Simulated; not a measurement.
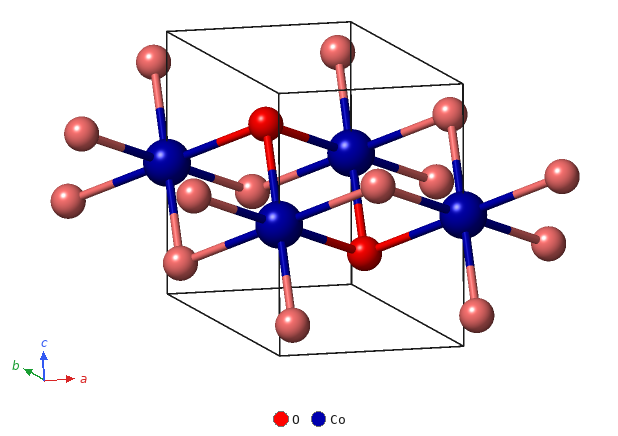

Structure drawing (ball-and-stick), viewed from a general direction. One unit cell is framed, with atoms on its boundary repeated. The bonded neighbours beyond the faces are included, in fainter colours. Cell: a = 2.807 Å, b = 2.807 Å, c = 4.370 Å, α = 89.84°, β = 90.16°, γ = 120.01°.

The solid is CoO2. Strictly the space group is C2/m (No. 12, within 0.01 Å). It is a distorted form of a primitive hexagonal structure, space group P-3m1 (No. 164) within 0.25 Å: cadmium iodide (CdI₂, 1T) type. There are 3 atoms in the cell: 1 Co, 2 O. The O atoms are each bonded to three Co in a trigonal pyramidal arrangement at about 1.9 Å. Each Co has six O in a distorted octahedral arrangement at about 1.9 Å. The contacts within bonding distance build CoO2 layers parallel to (001).

The model was built from a structure as deposited in the Crystallography Open Database. The final geometry of a relaxation with DFT PBE+D3(BJ), scalar-relativistic, plane waves, PAW is shown.

Run time: the PBE+D3(BJ) cell relaxation behind this (3 atoms in its input) needed 12 min of wall time on one thread of Arm Neoverse V2. Launch command: `dft run input.yaml --threads 1 --pin off --max-ram 2560MiB --backend cpu --events-out ev --progress --plain --runs-dir out`. The host was shared with other jobs. The program was a development build.
